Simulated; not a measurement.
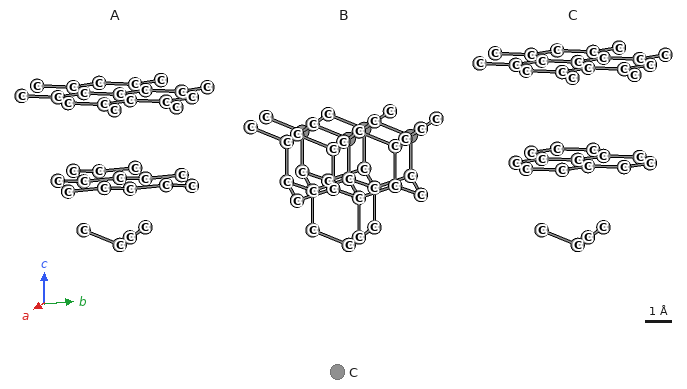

3 geometries from one constrained relaxation of a slab of composition C (cut from the P6_3/mmc phase), in shuffled order. The picture is a ball-and-stick view of the atoms within 4.2 Å of the atom that moves most (axes of the 2 × 2 repeat of the cell, outlined in the plane, without the vacuum (origin shifted)), seen slightly off an axis.

Case: lower part held, upper part relaxed from the bulk's places. The slab is the (0 0 1) face of C. 16 atoms are held fixed.

Level of theory: DFT PBEsol, scalar-relativistic, plane waves, PAW. Settings: plane-wave cutoff 420 eV; k-point mesh 6 × 6 × 1; occupations gaussian; smearing width 0.05 eV; no spin polarisation; dipole correction; atoms relaxed in a fixed cell; force threshold 0.02 eV/Å; at most 90 steps.

Order the frames from highest to lowest energy.

B, A, C. They are steps 0, 12, 26, at +4.526 eV per cell of the calculation, +0.223 eV per cell of the calculation relative to the last. The largest moves, 3.03 Å, are those of C atoms. The cell stays as it was. Among the contacts that change: C–C 1.558 → 3.846 Å, C–C 1.558 → 2.803 Å, C–C 1.534 → 1.443 Å. Near contacts open, among them: C–C (1.56 → 2.80 Å), C–C (1.56 → 3.85 Å). Bond angles that change, for instance: C–C–C 109.0° → 120.0°. Over 25 accepted moves (26 points after the start) the energy falls by 4.526 eV per cell of the calculation. The largest force component left free by the constraints goes from 4.5 to 0.012 eV/Å. 1 step only repeated the SCF at the same geometry. The run may lie on a higher electronic state than the lowest, so the end point isn't shown to be the ground-state structure. Cost: 3.8 min on 4 threads of Intel(R) Xeon(R) Platinum 8488C (Sapphire Rapids), on a shared host, peak memory 1.3 GiB.
